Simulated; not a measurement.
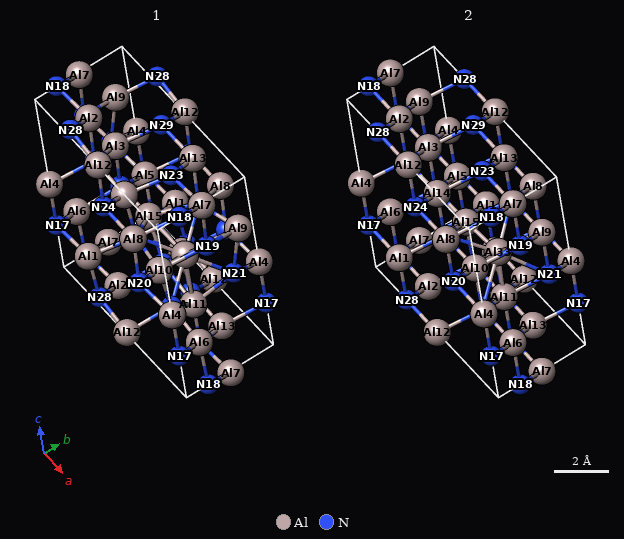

Two geometries of a defect cell of composition Al$_{17}$N$_{16}$, drawn at one scale. One is the start of a relaxation, the other its converged end. A ball-and-stick model of the cell of the calculation (origin shifted), seen slightly off an axis.

All numbers below come from DFT PBE, scalar-relativistic, plane waves, PAW. Settings: plane-wave cutoff 420 eV; k-point mesh 2 × 2 × 2; occupations gaussian; smearing width 0.02 eV; mesh shifted by (0.5, 0.5, 0.5); collinear spin; atoms relaxed in a fixed cell; force threshold 0.02 eV/Å; at most 60 steps.

### Which geometry has the lower energy?

Structure 1 is the relaxed one. Case: Al interstitial, charge +0, atoms relaxed. The largest moves, 0.35 Å, are those of Al atoms. Largest moves by element: Al 0.35 Å, N 0.21 Å. The cell stays as it was. Among the contacts that change: Al–Al 1.829 → 2.251 Å, Al–Al 1.943 → 2.251 Å, Al–N 2.334 → 2.054 Å, Al–Al 2.028 → 2.251 Å. Among the angles between lasting bonds that change: Al–N–Al 109.5° → 135.4°, N–Al–Al 74.6° → 57.6°, N–Al–Al 73.6° → 57.6°. Over 5 geometry steps the energy falls by 8.000 eV per cell of the calculation. The largest force component goes from 9.2 to 0.0034 eV/Å. The run took 73 s on 4 threads of Intel(R) Xeon(R) Platinum 8488C (Sapphire Rapids), with other jobs on the host, peak memory 1.1 GiB.

Limits of the set-up: the k-point mesh may be coarse for a cell with partly filled bands; the periodic images lie only 7.6 Å apart, so the values are limited by the cell's size.
